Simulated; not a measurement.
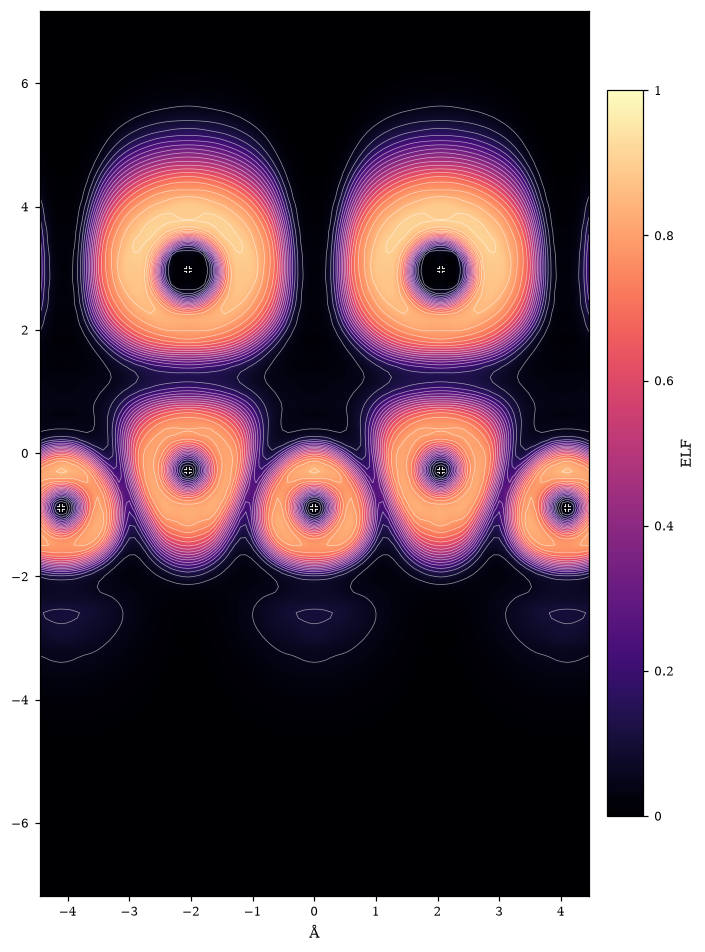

The ELF on a plane through atoms (crosses mark nuclei in the plane).

Theory: DFT PBE+D3(BJ), scalar-relativistic, plane waves, PAW.

Candidates:
A. HfSeS (slab), a = 3.68 Å, b = 3.68 Å, c = 32.00 Å, α = 90.00°, β = 90.00°, γ = 120.00°. 
B. ZrBrN (slab), a = 3.60 Å, b = 4.11 Å, c = 37.88 Å, α = 90.00°, β = 90.00°, γ = 90.00°. 
C. Te₂Mo, a = 3.50 Å, b = 3.50 Å, c = 27.41 Å, α = 90.00°, β = 90.00°, γ = 120.00°. Space group P6₃/mmc; a cell that goes back to a database of computed crystals (as listed there, or changed since), not necessarily the ambient phase; computed without spin polarisation.

Q: Which system is this?

A: Candidate B: ZrBrN on the (100) plane of the calculation cell, a cut from vacuum to vacuum, which holds Zr, N and Br. Zr–N (2.14 Å): the ELF peaks at about 0.85 in the valence shell of N, 0.6 Å from its nucleus, and drops to about 0.25 between the two atoms (no shared electron pair shows on this line).

Wall times: PBE+D3(BJ) cell relaxation (12 atoms), 44 s on 2 threads of AMD EPYC 7R43 (Zen 3); PBE+D3(BJ) single point (2 runs, 3 to 6 atoms), 85 s to 2.1 min each on 1 to 2 threads (processor not recorded). Each time covers all that its run computed. Some hosts were shared, so the times are rough. The program was a development build.
